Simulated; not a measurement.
System: CrCuO2.

```cif
data_structure
_symmetry_space_group_name_H-M 'P 1'
_symmetry_Int_Tables_number 1
_cell_length_a 2.9734
_cell_length_b 2.9734
_cell_length_c 17.1000
_cell_angle_alpha 90.000
_cell_angle_beta 90.000
_cell_angle_gamma 120.000
_cell_volume 130.93
loop_
_atom_site_label
_atom_site_type_symbol
_atom_site_fract_x
_atom_site_fract_y
_atom_site_fract_z
_atom_site_occupancy
Cu1 Cu 0.00000 0.00000 0.00000 1
Cu2 Cu 0.66667 0.33333 0.33333 1
Cu3 Cu 0.33333 0.66667 0.66667 1
Cr1 Cr 0.33333 0.66667 0.16667 1
Cr2 Cr 0.00000 0.00000 0.50000 1
Cr3 Cr 0.66667 0.33333 0.83333 1
O1 O 0.66667 0.33333 0.22541 1
O2 O 0.33333 0.66667 0.55875 1
O3 O 0.00000 0.00000 0.89208 1
O4 O 0.00000 0.00000 0.10792 1
O5 O 0.66667 0.33333 0.44125 1
O6 O 0.33333 0.66667 0.77459 1
```

Space group R-3m; spin-polarised.

Method: Kohn-Sham DFT of a periodic cell, r2SCAN, built-in PAW.

> Predict the valence pseudo-density, electron localisation function and spin density between the atoms.

Cu–O (1.85 Å): the density is about 0.83 e/Å³ at the midpoint; the ELF peaks at about 0.85 in the valence shell of O, 0.6 Å from its nucleus, and is about 0.25 at the midpoint (no shared electron pair shows on this line).
The largest spin moments sit on Cr: +2.4 μB (×3) in one cell of 12 atoms: parallel main moments, as they must be, since the calculation's own cell holds one magnetic site. The cell of the calculation (4 atoms) carries 3.0 μB of net spin moment.

> Does the calculation make it a metal, or give it a gap?

It is gapped, with a Kohn–Sham gap of 1.7 eV on the k-point mesh, an upper bound to the gap of this method.

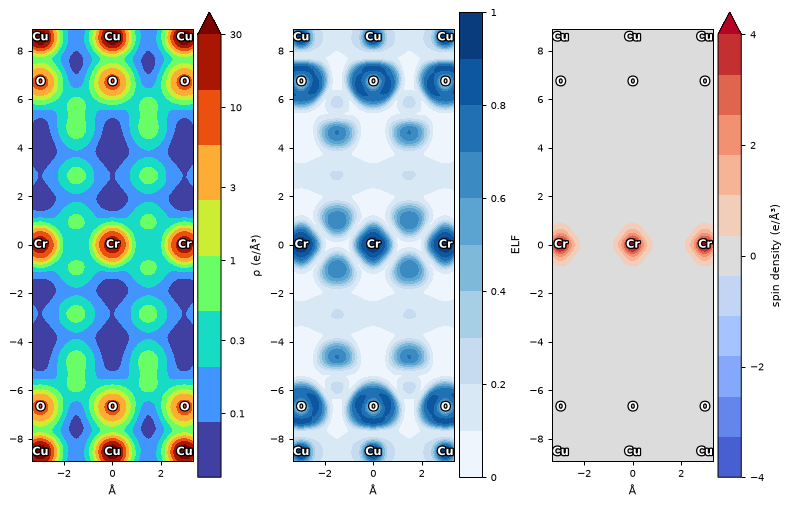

Computed valence pseudo-density, electron localisation function and spin density on the (100) plane of the conventional cell, in this order. Atoms just off the plane (Cu, 0.9 Å away, Cr, 0.9 Å away and O, 0.9 Å away) can leave unmarked features too.

The density is the valence pseudo-density of a PAW calculation; it isn't the true density close to the nuclei.

The r2SCAN band structure behind this (4 atoms in its input) needed 87 s (wall time) on 2 threads of AMD EPYC (Zen 3), with a peak memory of 0.73 GiB. Command: `dft run input.yaml --threads 2 --pin off --max-ram 5632MiB --backend cpu --events-out ev --progress --plain --runs-dir out`. The host was shared, and the program was a development build.
